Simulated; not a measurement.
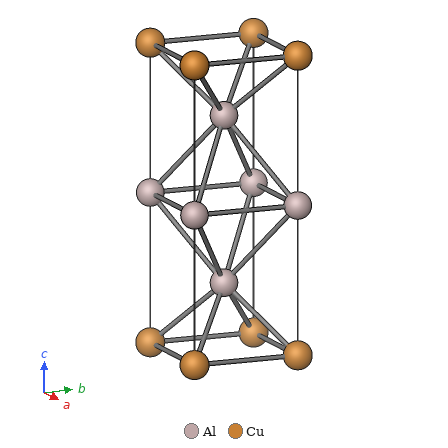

System: Al₃Cu, space group P4/mmm (No. 123). The picture shows the cell.

Starting cell:
```xyz
4
Lattice="2.7797 0.0000 0.0000 0.0000 2.7797 0.0000 0.0000 0.0000 7.6030" Properties=species:S:1:pos:R:3 pbc="T T T"
Al    0.0000    0.0000    3.8015
Al    1.3898    1.3898    1.6779
Al    1.3898    1.3898    5.9251
Cu    0.0000    0.0000    0.0000
```

Calculation: energy, stress and cell of a relaxed crystal along a series of strains, atoms and what the cell freedom names relaxed within the symmetry; stress is positive in compression; plane waves with PAW datasets, Γ-centred k mesh; energies extrapolated to zero smearing. Level: PBEsol, no spin polarisation.

- wave cutoff: 420 eV
- k mesh: 18×18×8
- occupations: Gaussian
- smearing width: 0.1 eV
- strain kind: uniaxial along c
- cell freedom: lengths a and b free, angles held

What does the calculation give for the energy change, stress zz and volume change against strain? The strain takes the values −3, −2, −1, 0, 1, 2, 3 %.

The energy rises on both sides of the starting structure, which is therefore the lowest of these points. The energy change is 6.69 meV/atom at strain −3 % and 8.42 meV/atom at 3 %; the lowest computed point is at strain 0 % (0.00 meV/atom). The stress zz falls from 4.86 GPa at strain −3 % to −5.76 GPa at 3 %, and changes sign near 0 %. The volume change rises from −1.58 % at strain −3 % to 2.02 % at 3 %.

```tsv
strain (%)	energy change (meV/atom)	stress zz (GPa)	volume change (%)
-3	6.69	4.86	-1.58
-2	2.92	3.17	-1.09
-1	0.68	1.57	-0.62
0	0.00	-0.18	0.00
1	0.94	-2.15	0.61
2	3.83	-4.10	1.34
3	8.42	-5.76	2.02
```

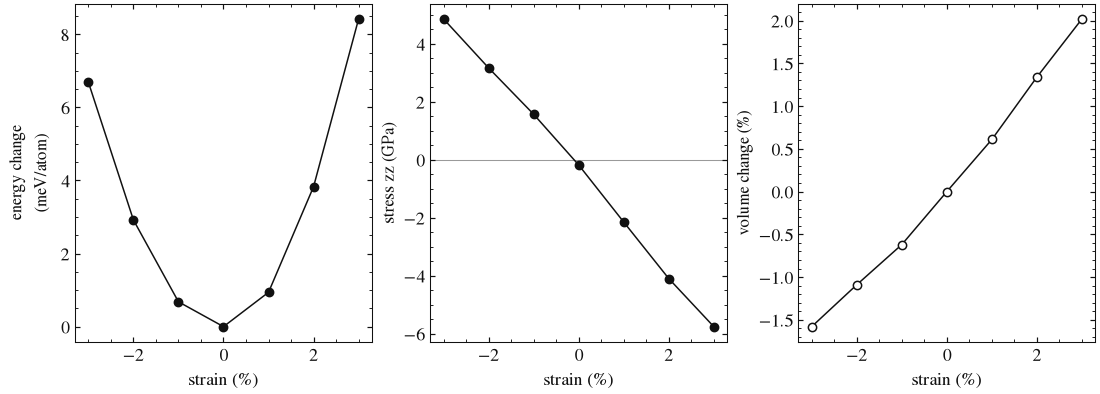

Note: given cell holds a small stress on this mesh.

Wall time of the runs with 4 atoms in the input: PBEsol single point, 13 s; PBEsol cell relaxation (6 runs), 41 to 62 s each. They ran on one thread of Arm Neoverse V2. Launch command: `dft run input.yaml --threads 1 --pin off --max-ram 2560MiB --backend cpu --events-out ev --progress --plain --runs-dir out`. Each time covers all that its run computed. The hosts were shared, and the program was a development build.
